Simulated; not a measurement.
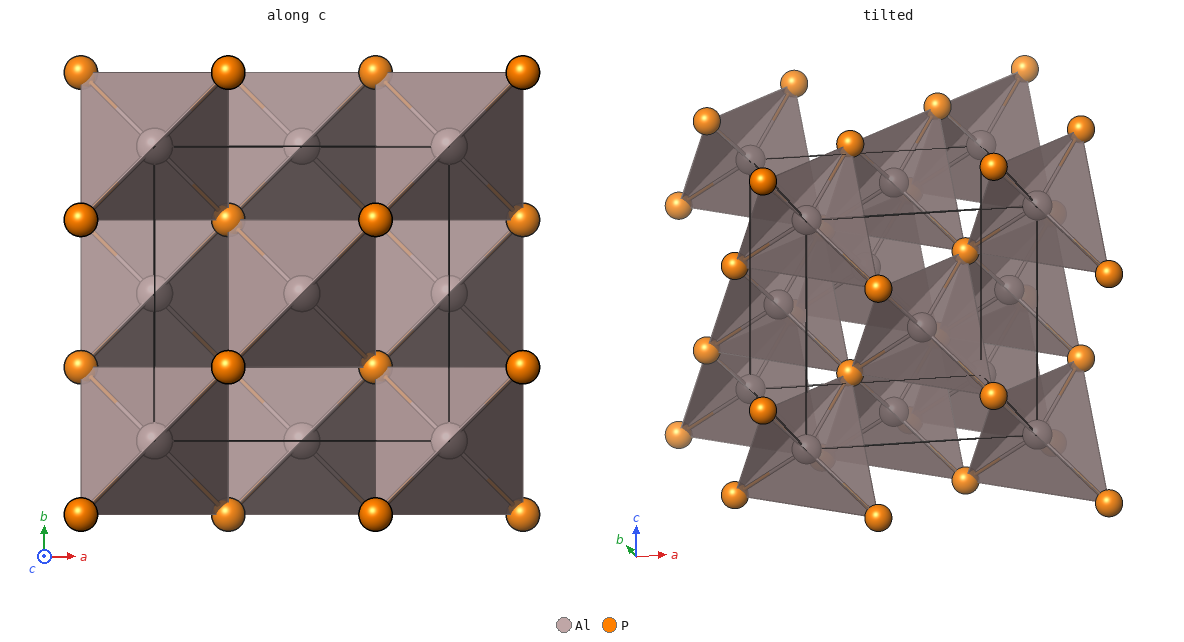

This polyhedral model is shown along the c axis and slightly off an axis. The conventional unit cell is outlined; an atom on or near a face, edge or corner is repeated at each equivalent position. Some neighbours outside the box are added.

AlP, space group F-43m (No. 216), a = 5.43 Å, b = 5.43 Å, c = 5.43 Å, α = 90.00°, β = 90.00°, γ = 90.00°.

Calculation details: DFT PBEsol, scalar-relativistic, plane waves, PAW; a 420 eV plane-wave basis, k-points about 0.20 Å⁻¹ apart, no spin polarisation.

**Is it conducting or gapped at this level?**

A semiconductor at this level, with a gap of 1.41 eV on the k-mesh (the true edges may lie between mesh points, so the gap can be somewhat smaller).

It goes back to a structure as deposited in the Crystallography Open Database. It was relaxed with DFT PBEsol, scalar-relativistic, plane waves, PAW under a constraint or pressure on the cell, so some stress remains.

Timing: the PBEsol cell relaxation behind this (2 atoms in its input) took 8.3 s on one thread of Intel Xeon at 2.5 GHz (Skylake/Cascade Lake), with a peak memory of 0.33 GiB. The host was shared, so the time is rough. The program was a development build.
